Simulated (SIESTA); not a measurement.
## A series of single points on WSi2

System: WSi2 (I4/mmm, 3 atoms in the cell).
Method: Kohn-Sham DFT of a periodic cell, PBEsol, PseudoDojo 0.4 standard, converted to PSML, no spin polarisation (SIESTA 5.4.2).

The 7 runs differ only in the geometry, by an even scaling of the cell at fixed fractional positions. The structure derives from an entry of the Crystallography Open Database.

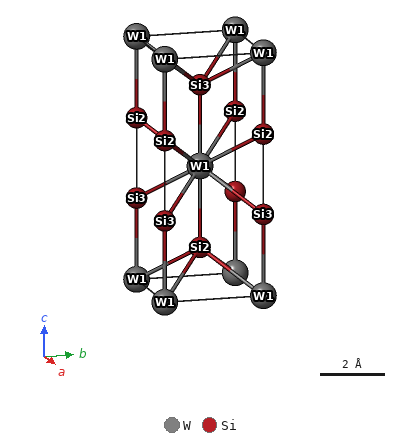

Figure 1. The structure of run 4 (ball-and-stick view of the cell 2 times as large as that of the calculation, set on its symmetry axes, seen slightly off an axis; atoms are numbered from 1 in the order of the input). An atom can appear more than once, as a periodic image.

## Input of run 4
```
SystemName                      Si2W
SystemLabel                     Si2W
NumberOfSpecies                 2
NumberOfAtoms                   3
%block ChemicalSpeciesLabel
  1  74 W
  2  14 Si
%endblock ChemicalSpeciesLabel

LatticeConstant                 1.0 Ang
%block LatticeVectors
    -1.6069000000     1.6069000000     3.9149500000
     1.6069000000    -1.6069000000     3.9149500000
     1.6069000000     1.6069000000    -3.9149500000
%endblock LatticeVectors
AtomicCoordinatesFormat         Fractional
%block AtomicCoordinatesAndAtomicSpecies
     0.0000000000     0.0000000000     0.0000000000  1  W
     0.6653000000     0.6653000000     0.0000000000  2  Si
     0.3347000000     0.3347000000     0.0000000000  2  Si
%endblock AtomicCoordinatesAndAtomicSpecies

%block kgrid.MonkhorstPack
   12   0   0  0.0
    0  12   0  0.0
    0   0  12  0.0
%endblock kgrid.MonkhorstPack
XC.Functional                   GGA
XC.Authors                      PBEsol
PAO.BasisSize                   DZP
PAO.EnergyShift                 0.003 Ry
Mesh.Cutoff                     800 Ry
OccupationFunction              FD
ElectronicTemperature           0.05 eV
MaxSCFIterations                120
SCF.MustConverge                false
SCF.Mixer.Method                Pulay
SCF.Mixer.Weight                0.25
SCF.Mixer.History               8
SCF.DM.Tolerance                5.0e-05
SCF.H.Tolerance                 1.0e-03 eV
WriteForces                     true
Charge.Mulliken                 end
%block PAO.Basis
  W 5
  n=5 0 2
    3.045 0.000
  n=6 0 2
    7.595 0.000
  n=5 1 2
    3.655 0.000
  n=6 1 1
    7.595
  n=5 2 2
    6.615 0.000
%endblock PAO.Basis
```

Command:
```bash
siesta < Si2W.fdf > Si2W.out 2>&1
```

Lattice vectors (Å) and fractional positions of run 4:
```
  -1.606900    1.606900    3.914950
   1.606900   -1.606900    3.914950
   1.606900    1.606900   -3.914950
W   0.000000  0.000000  0.000000
Si  0.665300  0.665300 -0.000000
Si  0.334700  0.334700  0.000000
```

Run 5 differs from it as follows:
```diff
-    -1.6069000000     1.6069000000     3.9149500000
-     1.6069000000    -1.6069000000     3.9149500000
-     1.6069000000     1.6069000000    -3.9149500000
+    -1.6175420320     1.6175420320     3.9408775768
+     1.6175420320    -1.6175420320     3.9408775768
+     1.6175420320     1.6175420320    -3.9408775768
```

## Results, with one run withheld

| run | volume per atom (Å³) | free energy per atom, from the lowest run given (meV) | pressure (GPa) |
| --- | --- | --- | --- |
| 1 | 12.670 | 34.54 | 15.32 |
| 2 | 12.939 | 13.89 | 9.37 |
| 3 | 13.209 | 2.70 | 4.05 |
| 4 | 13.479 | 0.00 | −0.72 |
| 5 | 13.748 | ? | ? |
| 6 | 14.018 | 16.72 | −8.90 |
| 7 | 14.287 | 34.69 | −12.37 |

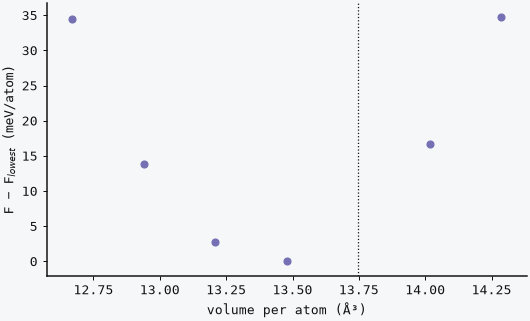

Figure 2. Free energy per atom of the runs given; the dotted line marks run 5.

What should run 5 give?

A cubic polynomial in V^(−2/3) (the Birch–Murnaghan form), fitted to the 6 runs given, misses them by at most 0.02 meV per atom. With x = V^(−2/3) − 0.17713 Å⁻², it reads F = −0.093938 + 251.7 x + 6.9314e+05 x² + 5.9058e+05 x³ (meV per atom). At run 5 it gives 4.91 meV per atom, and the run itself gives 4.91. The slope of the fit gives a pressure −dF/dV of −5.04 GPa there, and the run prints −5.03 GPa. The fit has its minimum at 13.435 Å³ per atom, where V d²F/dV² gives 230 GPa. Cell shape and fractional positions are held, so this is the stiffness under even scaling; the relaxed bulk modulus wasn't computed.

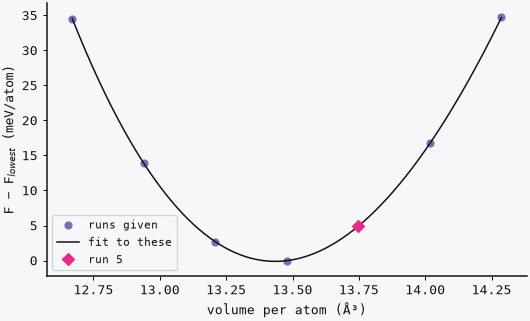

Figure 3. The fit and the withheld run.

## Some lines of the output (run 5)
```
[...]
outcell: Cell volume (Ang**3)        :     41.2443
stepf: Fermi-Dirac step function
siesta: Etot    =     -2292.494034
siesta: FreeEng =     -2292.497844
        iscf     Eharris(eV)        E_KS(eV)     FreeEng(eV)     dDmax    Ef(eV) dHmax(eV)
siesta: E_KS(eV) =            -2294.4709
siesta: E_KS - E_eggbox =     -2294.4709
siesta: Etot    =     -2294.470890
siesta: FreeEng =     -2294.472935
siesta:         Fermi =      -5.347939
siesta: Cell volume =         41.244314 Ang**3
    Orbital volume contribution        =           3.417514 eV
```

Notes: Points of doubt noted for this run: mulliken charges of long orbitals. Spin–orbit coupling is left out, which matters for W. With a small basis of atomic orbitals these values can differ much from converged plane-wave results.

Time and hardware: 7 timed runs behind this (PBEsol single point; inputs of 3 atoms) needed 2 to 2.8 min of wall time each (median 2.4 min), on one thread of Arm Neoverse V2. Launch command of the longest: `siesta Si2W.fdf > Si2W.out 2>&1`. The hosts were shared with other jobs.
